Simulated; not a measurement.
## Electronic structure of C in real space

The calculation's input:

```
crystal:
  lattice:
    - [4.7183418022, 0.0, 0.0]
    - [-2.3591709011, 4.0862038645, 0.0]
    - [0.0, 0.0, 4.0825917182]
  atoms:
    - { symbol: C, position: [0.6666666667, 0.3333333333, 0.1832846915] }
    - { symbol: C, position: [0.3333333333, 0.6666666667, 0.1832846915] }
    - { symbol: C, position: [0.6666666667, 0.3333333333, 0.8167153085] }
    - { symbol: C, position: [0.3333333333, 0.6666666667, 0.8167153085] }
    - { symbol: C, position: [0.5, 0.5, 0.3400342919] }
    - { symbol: C, position: [0.0, 0.5, 0.3400342919] }
    - { symbol: C, position: [0.5, 0.0, 0.3400342919] }
    - { symbol: C, position: [0.5, 0.5, 0.6599657081] }
    - { symbol: C, position: [0.5, 0.0, 0.6599657081] }
    - { symbol: C, position: [0.0, 0.5, 0.6599657081] }
basis:
  ecutwfc: 500
kpoints:
  mp_grid: { grid: [12, 12, 8] }
hamiltonian:
  xc: r2scan
scf:
  occupations: { method: gaussian, width: 0.1 }
output:
  forces: true
  stress: true
  eigenvalues: true
  write_density: true
  write_potential: true
  elf: true
  volumetric_format: npy
relax:
  adjacent_minimum: "off"
  f_tol: 0.01
  max_steps: 30
  cell: { stress_tol: 0.1, fix: [volume] }
```

Run with:

```sh
dft run input.yaml --threads 2 --pin off --max-ram 5120MiB --backend cpu --events-out ev --progress --plain --runs-dir out
```

Below, planes, directions and counts refer to the conventional cell (a = 4.71 Å, b = 4.71 Å, c = 4.10 Å, α = 90.00°, β = 90.00°, γ = 120.00°).

The fields are those of the run's last geometry, not of the input's.

Space group P6/mmm; changed on purpose from its base cell (volume × 0.94, shape and atoms relaxed); computed pressure about 17 GPa in this cell.

The calculation used DFT r2SCAN, scalar-relativistic, plane waves, PAW.

In a PAW calculation such maps are meaningful between the atoms, not at the nuclei.

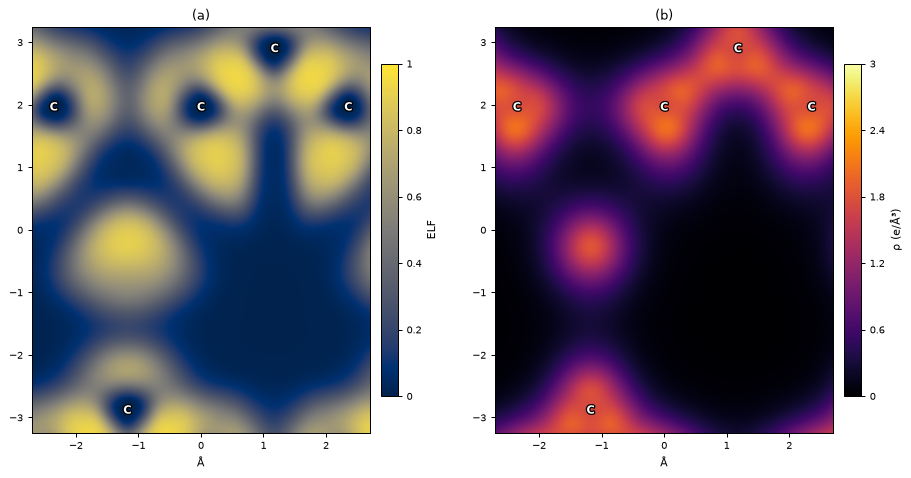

Figure 1. (a) electron localisation function; (b) valence charge density (pseudo) on the (101) plane of the conventional cell.

Question: Interpret the plot.

Answer:
- The plane passes through C nuclei.
- Atoms just off the plane (C, 0.5 Å away) can leave unmarked features too.
- C–C (1.50 Å): the density is about 1.7 e/Å³ at the midpoint; the ELF peaks at about 0.95 between the atoms.
- Between the atoms the lowest density in this plane is 0.005 e/Å³.

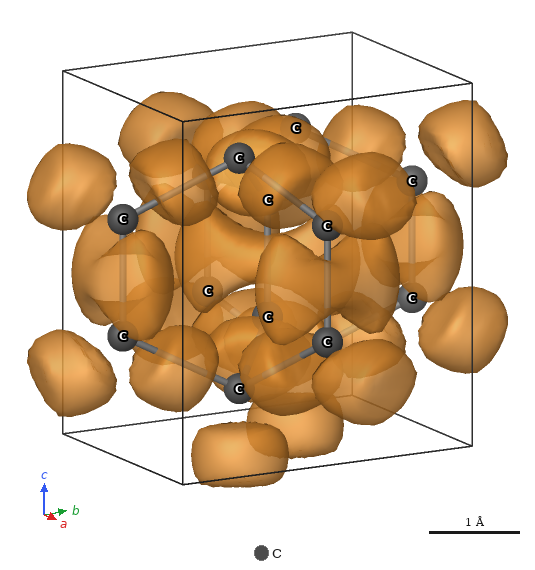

Figure 2. Isosurface of the electron localisation function at 0.7 (orange), seen slightly off an axis. Only the valence region is drawn (cores and ρ < 0.01 e/Å³ removed). Sticks mark near contacts.

Question: Describe the localisation domains.

Answer: The surface consists of 17 regions between bonded C–C atoms, counted in one cell of 10 atoms. Regions shared between cells count once. Profiles from the grid: C–C (1.32 Å): the ELF peaks at about 0.90 between the atoms.

Question: Metal or insulator at this level of theory?

Answer: It has no gap at the Fermi level in this calculation.

Run time: the r2SCAN fixed-volume relaxation behind this (10 atoms in its input) needed 75 s on 2 threads of Arm Neoverse V2, with a peak memory of 0.64 GiB. The host was shared with other jobs. The program was a development build.
